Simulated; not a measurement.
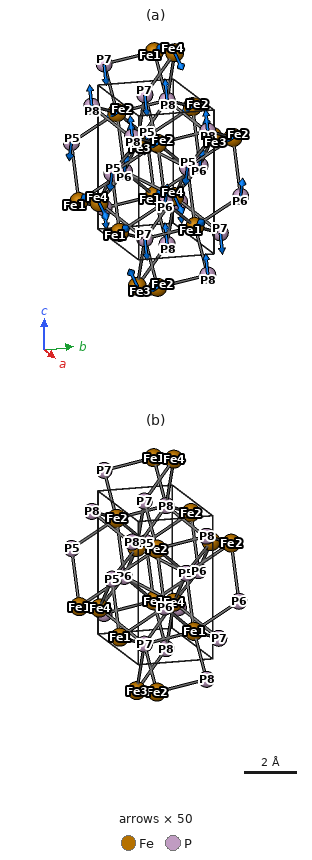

The structure of a crystal of FeP (built on the database_62 type) (coarse preliminary run) before (top) and after (bottom) a relaxation, at one scale. The blue arrows give the displacements (the part carried along by the change of the cell is left out), magnified 50 times.

The picture is a ball-and-stick view of the cell of the calculation, seen slightly off an axis.

Case: structure reported for this formula (Pnma, No. 62).

Theory: DFT PBE, scalar-relativistic, plane waves, PAW. Settings: plane-wave cutoff 420 eV; k-point mesh 4 × 6 × 4; occupations gaussian; smearing width 0.1 eV; collinear spin; cell and atoms relaxed; force threshold 0.04 eV/Å; at most 70 steps.

**What changed between the two?**

The largest moves relative to the cell, 0.023 Å, are those of Fe1, Fe2, Fe3 and Fe4. Fe1 goes along [3 0 1]. By element the largest moves are Fe 0.023 Å, P 0.018 Å. The volume changes by −2.7 %, with a 5.187 → 5.150 Å (−0.7 %), b 3.093 → 3.048 Å (−1.4 %), c 5.793 → 5.759 Å (−0.6 %). Near-neighbour distances that change, for instance: Fe1–P8 2.262 → 2.223 Å, Fe1–P5 2.348 → 2.322 Å, Fe1–P6 2.278 → 2.253 Å, Fe1–Fe4 2.657 → 2.635 Å. The space group stays Pnma (No. 62). After 3 accepted moves (4 points after the start) the energy has fallen by 7.8 meV per atom. Largest force component: 0.21 eV/Å at the start, 0.028 eV/Å at the end. Pressure: −5.61 GPa at the start and 0.13 GPa at the end. At 1 point the geometry stayed and the basis and grid were re-selected for the new cell (energy shift of 0.1 meV per atom at most each time). The run took 2.8 min on 1 thread of Arm Neoverse V1 (shared host), peak memory 0.54 GiB.
